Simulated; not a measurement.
## A series of single points on TiRh

System: TiRh (P4/mmm, 2 atoms in the cell).
Method: Kohn-Sham DFT of a periodic cell, r2SCAN, built-in PAW, no spin polarisation.

The 6 runs differ only in the geometry, by an even scaling of the cell at fixed fractional positions. The structure derives from an entry of the Crystallography Open Database.

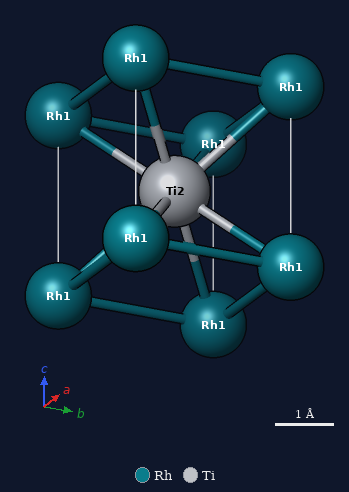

Figure 1. The structure of run 4 (ball-and-stick view of the cell of the calculation, seen at an oblique angle; atoms are numbered from 1 in the order of the input).

## Input of run 4
```yaml
crystal:
  lattice:
    - [3.0077886562, 0.0, 0.0]
    - [0.0, 3.0077886562, 0.0]
    - [0.0, 0.0, 3.372186077]
  atoms:
    - { symbol: Rh, position: [0.0, 0.0, 0.0] }
    - { symbol: Ti, position: [0.5, 0.5, 0.5] }
hamiltonian:
  xc: r2scan
  pseudopotentials: { kind: paw }
kpoints:
  mp_grid: { grid: [9, 9, 8] }
scf:
  occupations: { method: fermi_dirac, width: 0.05 }
output:
  forces: true
  stress: true
  eigenvalues: true
```

Command:
```bash
dft run input.yaml --threads 2 --pin off --max-ram 5632MiB --backend cpu --events-out ev --progress --plain --runs-dir out
```

Run 5 differs from it as follows:
```diff
-    - [3.0077886562, 0.0, 0.0]
-    - [0.0, 3.0077886562, 0.0]
-    - [0.0, 0.0, 3.372186077]
+    - [3.0273202986, 0.0, 0.0]
+    - [0.0, 3.0273202986, 0.0]
+    - [0.0, 0.0, 3.3940840028]
```

## Results, with one run withheld

```csv
run,volume per atom (Å³),"free energy per atom, from the lowest run given (meV)",pressure (GPa)
1,14.057,19.05,10.57
2,14.356,4.09,5.54
3,14.955,0.00,−3.03
4,15.254,9.11,−6.67
5,15.553,?,?
6,15.852,45.97,−12.84
```

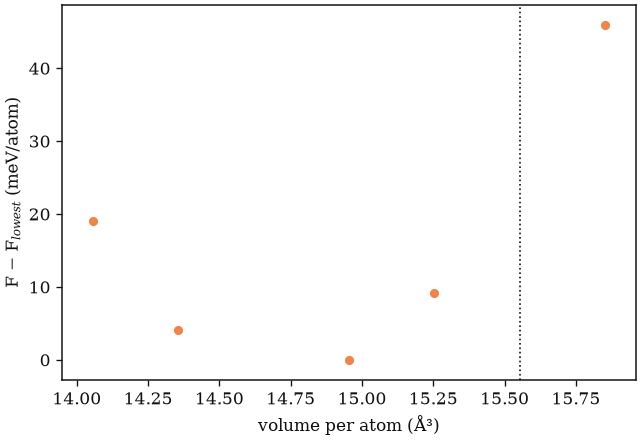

Figure 2. Free energy per atom of the runs given; the dotted line marks run 5.

Estimate the energy of run 5 from the others.

A cubic polynomial in V^(−2/3) (the Birch–Murnaghan form), fitted to the 5 runs given, misses them by at most 0.01 meV per atom. With x = V^(−2/3) − 0.16536 Å⁻², it reads F = −1.3068 − 1642.3 x + 7.6284e+05 x² + 8.1593e+05 x³ (meV per atom). At run 5 it gives 24.66 meV per atom, and the run itself gives 24.66. The slope of the fit gives a pressure −dF/dV of −9.93 GPa there, and the run prints −9.93 GPa. The fit has its minimum at 14.728 Å³ per atom, where V d²F/dV² gives 205 GPa. Cell shape and fractional positions are held, so this is the stiffness under even scaling; the relaxed bulk modulus wasn't computed.

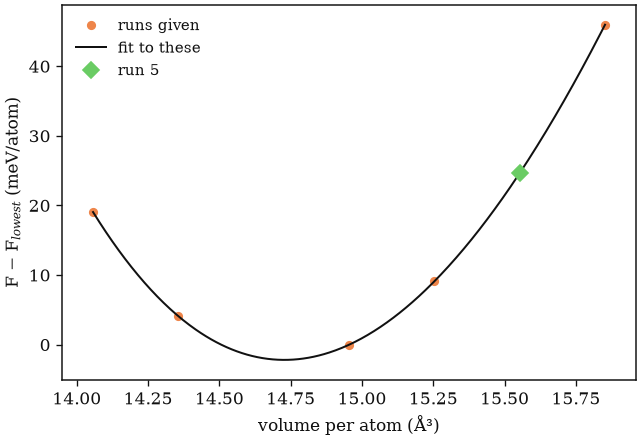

Figure 3. The fit and the withheld run.

## Output, shortened to warnings, some set-up lines, iterations and results (run 5)
```
Basis set: ecut = 500 eV, 805 PW (Γ), exchange–correlation on 96×96×100 points (64 copies of the dense FFT grid, shifted against one another)
Symmetry: 16 space group operations
k-points: 75 of 648
Initial density: superposition of atomic densities (neutral atoms: chi_scale 0, normalization atom), corrected by the library's trained network
[...]
SCF iter   1: F=—  HF=-8921.218729 eV  |F-HF|=—  |Δ(HF+E_count)|=         —  Δρ=2.94e-2  dr2=4.52e-1  dr2_τ=2.71e-2  ethr=1.77e-3  ⟨swp⟩=4.6  Hψ=5659  notcnv=0
SCF iter   2: F=—  HF=-8921.205931 eV  |F-HF|=—  |Δ(HF+E_count)|=   1.28e-2  Δρ=2.42e-2  dr2=2.28e-1  dr2_τ=3.77e-2  ethr=1.56e-3  ⟨swp⟩=2.0  Hψ=2307  notcnv=0
SCF iter   3: F=—  HF=-8921.191582 eV  |F-HF|=—  |Δ(HF+E_count)|=   1.43e-2  Δρ=3.60e-3  dr2=3.59e-3  dr2_τ=2.22e-4  ethr=7.86e-4  ⟨swp⟩=2.0  Hψ=1794  notcnv=0
SCF iter   4: F=—  HF=-8921.192507 eV  |F-HF|=—  |Δ(HF+E_count)|=   9.25e-4  Δρ=3.53e-3  dr2=3.91e-3  dr2_τ=3.81e-4  ethr=1.24e-5  ⟨swp⟩=2.0  Hψ=1897  notcnv=0
SCF iter   5: F=—  HF=-8921.192589 eV  |F-HF|=—  |Δ(HF+E_count)|=   8.16e-5  Δρ=4.56e-4  dr2=2.26e-5  dr2_τ=3.66e-6  ethr=1.24e-5  ⟨swp⟩=2.4  Hψ=1963  notcnv=0
SCF iter   6: F=—  HF=-8921.192610 eV  |F-HF|=—  |Δ(HF+E_count)|=   2.13e-5  Δρ=9.77e-5  dr2=4.22e-6  dr2_τ=1.76e-7  ethr=7.81e-8  ⟨swp⟩=2.7  Hψ=2479  notcnv=0
SCF iter   7: F=-8921.192610 eV  HF=-8921.192610 eV  |F-HF|=8.14e-9  |Δ(HF+E_count)|=   2.02e-7  Δρ=1.66e-5  dr2=3.88e-8  dr2_τ=3.05e-9  ethr=3.45e-10  ⟨swp⟩=3.5  Hψ=5450  …
SCF 1 converged in 7 iterations: F = -8921.192610 eV  dr2 = 3.88e-8
SCF converged after 7 iterations
Free energy (F): -8921.192610 eV
Harris-Foulkes:  -8921.192610 eV  (|F-HF|=8.14e-9)
Internal energy: -8921.173391 eV  (E = F + TS)
E sigma→0 (E₀):  -8921.183000 eV
Entropy (-TS):   -0.019219 eV (-9.609 meV/atom)
Fermi energy:    17.579496 eV
--- Per-component energies (eV) ---
  E_band       = -313.554893
  E_kinetic    = 843.422458
  E_local      = -2541.564727  (includes V_loc(G=0)·N_el)
  E_nonlocal   = 360.947576
  E_hartree    = 946.931937
  E_xc         = -309.777684
  E_vxc        = -447.561813  (∫ρ·V_xc dr)
  E_paw        = -4660.025414  (= ΣΔE_a)
  E_vpaw       = -453.445675  (= ΣTr[D̂ρ^β])
  E_aug_tail   = 0.000739  (compensation charges beyond the density's cutoff)
  E_vtau       = 30.782552  (kinetic-family band-sum trace: ∫τ·v_τ [+ j·A + Jᵃ·Aᵃ] dr)
  E_ewald      = -3560.484859
  E_core_change = -0.623417  (= ΣΔE_core)
  E_smearing   = -0.019219  (= −TS)
  E_closure    = 0.000000  (closes the sum)
  Σ components = -8921.192610   (vs F -8921.192610, Δ=0.00e0)
--- Forces (eV/Å), atoms counted from 1 ---
  atom   1  Rh    -0.00000000    -0.00000000     0.00000000
  atom   2  Ti     0.00000000    -0.00000000     0.00000000
  max |Σ_I F_I| component: 6.71e-30 eV/Å
--- Stress (GPa, compression-positive) ---
      -10.794554       0.000000       0.000000
        0.000000     -10.794554       0.000000
        0.000000       0.000000      -8.187480
  P = ⅓ Tr σ = -9.9255 GPa (-99.255 kbar)
```

Time and hardware: 6 timed runs behind this (r2SCAN single point; inputs of 2 atoms) took 8.8 to 12 s of wall time each (median 9.9 s), on 2 threads of Intel Xeon at 2.5 GHz (Skylake/Cascade Lake). The hosts were shared, so the times are rough. The program was a development build.
